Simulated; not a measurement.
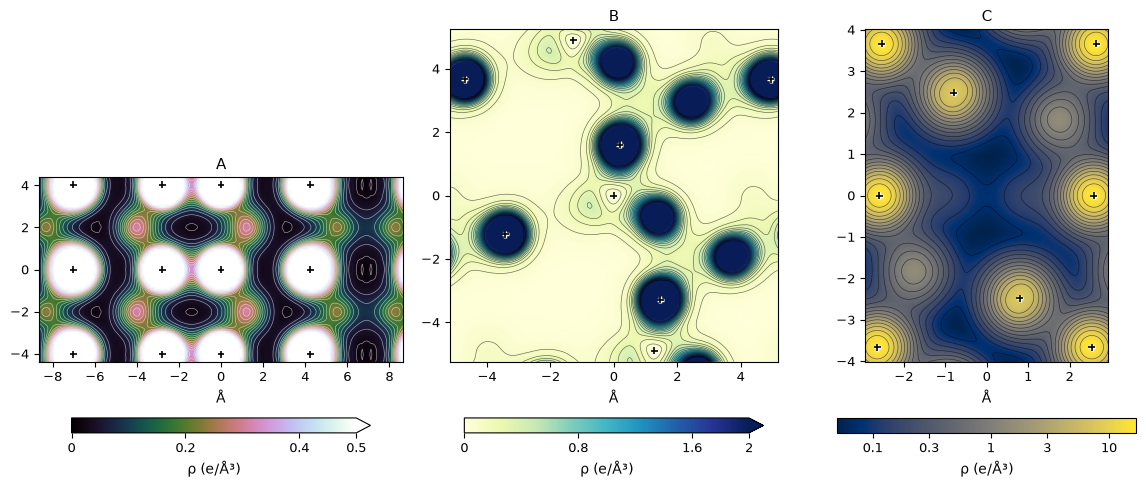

The valence pseudo-density of 3 systems, each on a plane through atoms (crosses mark nuclei in the plane).

These are results of Kohn-Sham DFT of a periodic cell, PBE, built-in PAW, not measurements.

System 1: SiO2, the (111) plane of the conventional cell. Space group Ama2; a cell that goes back to a database of computed crystals (as listed there, or changed since), not necessarily the ambient phase; not relaxed (largest force 0.5 eV/Å); computed pressure about 7 GPa in this cell; the program warned that the cutoff is below the recommended one.

```yaml
crystal:
  lattice:
    - [8.27706, 0.00000, 0.00000]
    - [0.00000, -8.80868, 0.00000]
    - [0.00000, 0.00000, -4.96203]
  atoms:
    - { symbol: Si, position: [0.06267, 0.83578, 0.50446] }
    - { symbol: Si, position: [0.06267, 0.33578, 0.00446] }
    - { symbol: Si, position: [0.56267, 0.16422, 0.50446] }
    - { symbol: Si, position: [0.56267, 0.66422, 0.00446] }
    - { symbol: Si, position: [0.43733, 0.83578, 0.50446] }
    - { symbol: Si, position: [0.43733, 0.33578, 0.00446] }
    - { symbol: Si, position: [0.93733, 0.16422, 0.50446] }
    - { symbol: Si, position: [0.93733, 0.66422, 0.00446] }
    - { symbol: O, position: [0.95668, 0.28330, 0.74863] }
    - { symbol: O, position: [0.95668, 0.78330, 0.24863] }
    - { symbol: O, position: [0.50000, 0.00000, 0.60342] }
    - { symbol: O, position: [0.50000, 0.50000, 0.10342] }
    - { symbol: O, position: [0.04332, 0.71670, 0.74863] }
    - { symbol: O, position: [0.04332, 0.21670, 0.24863] }
    - { symbol: O, position: [0.75000, 0.65619, 0.91742] }
    - { symbol: O, position: [0.75000, 0.15619, 0.41742] }
    - { symbol: O, position: [0.45668, 0.71670, 0.74863] }
    - { symbol: O, position: [0.45668, 0.21670, 0.24863] }
    - { symbol: O, position: [0.25000, 0.34381, 0.91742] }
    - { symbol: O, position: [0.25000, 0.84381, 0.41742] }
    - { symbol: O, position: [0.54332, 0.28330, 0.74863] }
    - { symbol: O, position: [0.54332, 0.78330, 0.24863] }
    - { symbol: O, position: [0.00000, 0.00000, 0.60342] }
    - { symbol: O, position: [0.00000, 0.50000, 0.10342] }
```

System 2: SnO2, the (011) plane of the conventional cell. Space group P2₁/c; a cell that goes back to a database of computed crystals (as listed there, or changed since), not necessarily the ambient phase.

System 3: InSe, the (11̄0) plane of the conventional cell. Space group P-6m2; a cell that goes back to a database of computed crystals (as listed there, or changed since), not necessarily the ambient phase.

Which map belongs to which system?

Panel A is system 3, InSe: the plane holds In and Se. In–In (2.79 Å): ρ is about 0.34 e/Å³ halfway. Panel B is system 1, SiO2: the plane holds Si and O. Si–O (1.61 Å): ρ is about 1.3 e/Å³ halfway. Panel C is system 2, SnO2: the plane holds Sn and O. Sn–O (2.10 Å): ρ is about 0.61 e/Å³ halfway.

Wall times: PBE single point (12 atoms), 6.1 s on 4 threads of Arm Neoverse V1; PBE relaxation (12 atoms), 13 s on 4 threads of Arm Neoverse V2; PBE cell relaxation (8 atoms), 38 s on 4 threads of Arm Neoverse V2. Launch command: `dft run input.yaml --threads 4 --pin off --max-ram 11264MiB --backend cpu --events-out ev --progress --plain --runs-dir out`. The times give a sense of scale, and aren't a controlled comparison. The hosts were shared, and the program was a development build.
